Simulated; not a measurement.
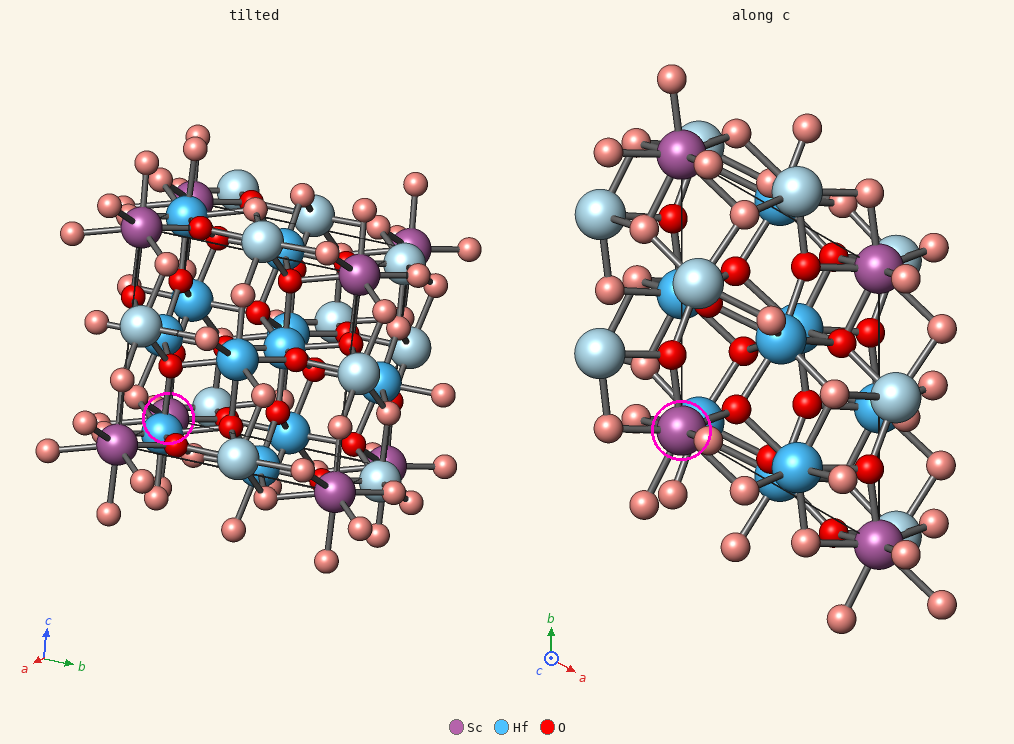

Shown here is a ball-and-stick view of the crystal, taken slightly off an axis and along the c axis. The edges of the simulation cell are marked. Bonded atoms from the next cells complete the picture, in fainter colours.

Unit-cell dimensions: a = 6.691 Å, b = 7.264 Å, c = 7.264 Å, α = 90.91°, β = 116.23°, γ = 116.23°.

Pairs joined by sticks: Hf–O up to 2.62 Å, O–Sc up to 3.07 Å (cut-off distances).

The composition is Hf₇ScO₁₆.

Question: What is Hf bonded to?

Answer: Seven O at about 2.0 to 2.2 Å. Some metal-metal contacts may not be counted.

Question: Does the bonding give isolated units, chains, sheets or a framework?

Answer: The bonds build a three-dimensional framework.

The model was built from a structure listed in the Materials Project, repeated into a supercell with a point defect put in. The atoms were relaxed in a fixed cell with DFT PBEsol, scalar-relativistic, plane waves, PAW.

Run time: the PBEsol relaxation behind this (24 atoms in its input) needed 21 s of wall time on 8 threads of Arm Neoverse V2, with a peak memory of 1.2 GiB. The host was shared, and the program was a development build.
